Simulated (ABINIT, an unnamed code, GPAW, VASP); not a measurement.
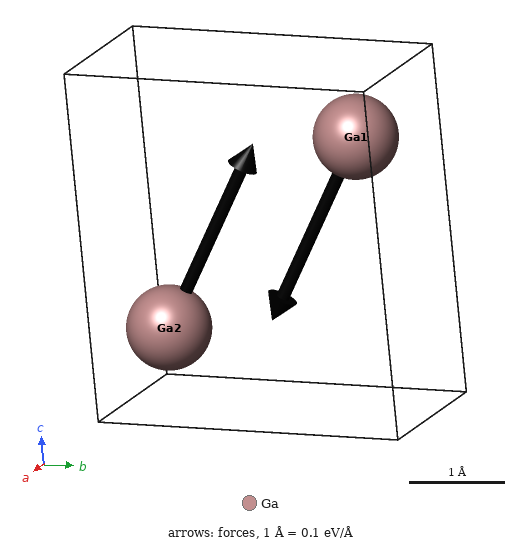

Ga (2 atoms) with its atoms moved off their places at random, by some hundredths of an ångström. The arrows are the forces from the unnamed code (unnamed-code PAW soft_1). The parent cell is a measured structure from the Crystallography Open Database. This isn't the form of Ga at room conditions, which is orthorhombic.

```
Ga
1.0
     1.38300   -4.02650    0.00000
     1.38300    4.02650    0.00000
    -0.11745    0.00000    3.32993
Ga
2
Direct
  0.11699 0.85684 0.74834
  0.86667 0.13242 0.23663
```

The same cell was run in four programs or potential sets. Alike in all runs: functional PBE; k mesh 10 × 10 × 8 on the run's cell of 2 atoms; occupations fermi-dirac, width 0.05 eV; no spin polarisation; no spin-orbit coupling. The table gives the Cartesian components of the force on Ga1; with the net force removed, that on Ga2 is equal and opposite.

| program | Fx on Ga1 (eV/Å) | Fy on Ga1 (eV/Å) | Fz on Ga1 (eV/Å) |
| --- | --- | --- | --- |
| unnamed code (unnamed-code PAW soft_1) | 0.004 | -0.166 | -0.076 |
| GPAW (PAW data 1.2.1) | ? | ? | ? |
| ABINIT (JTH PAW PBE v2.0) | 0.004 | -0.165 | -0.076 |
| VASP (PBE potentials, release 64 Ga_d) | 0.005 | -0.167 | -0.077 |

What does GPAW (PAW data 1.2.1) give?

Answer. (0.006, -0.178, -0.083) eV/Å on Ga1. The medians of the other rows are 0.004, -0.166, -0.076 eV/Å.

How well do the programs agree?

Answer. The size of the force spans 0.182 to 0.196 eV/Å. Against the median force vectors, the rows deviate by 0.001 eV/Å rms as a rule, and GPAW (PAW data 1.2.1) most, by 0.013 eV/Å. With one functional throughout, the spread comes from potentials, basis sets and numerical settings. Deviations count direction as well as size.

Cost of the runs:

|  | unnamed code | GPAW | ABINIT | VASP |
| --- | --- | --- | --- | --- |
| wall time | 9.1 s | – | – | – |
| run on | 1 thread | 1 thread | 1 thread | 1 core |
| processor | Intel Xeon at 2.3 GHz | Arm Neoverse V1 | Arm Neoverse V1 | Intel Xeon Platinum 8488C (Sapphire Rapids) |
| launch command | `dft run input.yaml --threads 1 --pin off --max-ram 3584MiB --backend cpu --events-out ev --progress --plain --runs-dir out` | `OMP_NUM_THREADS=1 python run.py` | `abinit run.abi > log 2>&1` | `mpirun -np 1 vasp_std > vasp.out` |

Each run was timed once on a shared host, so it is rough. A time includes anything else that the run computed. The unnamed code was a development build.
